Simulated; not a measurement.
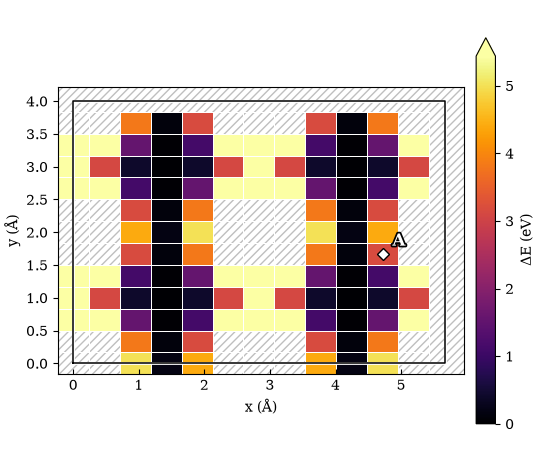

GeSe (Fm-3m phase) with one N guest (9 atoms in the cell). A guest moved over a lattice plane through the rigid host; the plane is (0 1 1) of the conventional cell, half-way across the widest gap between atomic layers, origin above Ge1. Places are given modulo a cell vector. The map is drawn in real space over the plane of the scan. Nothing is relaxed (host rigid, guest held in the plane). The scan uses a 12 × 12 grid; 17 points were computed and 91 follow by symmetry. At 36 points there is no value (left out of the scan, as a rule where atoms come close). All energies are given in eV per cell relative to the lowest grid point. These are results of DFT PBE, scalar-relativistic, plane waves, PAW, not measurements. Settings: cutoff 420 eV, k-mesh 6×6×6, gaussian smearing 0.15 eV, no spin polarisation.

Drawn: one coloured cell a grid point, the outline of one cell of the plane, one colour for all values above the top of the scale, hatched blanks where no value was computed, the point A.

> Is A at rest? If not, where is it pushed?

A, at (10/12, 5/12) of the cell vectors, is not a stationary point. The computed force is 18 eV/Å in the plane, pointing left in the picture (components −16.4 and −6.4 eV/Å).

PAW datasets: the set soft_1.

The run behind this (9 atoms in its input) took 12 min (wall time) on 4 threads of Arm Neoverse V2. Launch command: `dft run input.yaml --threads 4 --pin off --max-ram 8192MiB --backend cpu --events-out ev --progress --plain --runs-dir out`. The machine was shared, so the time is rough. The program was a development build.
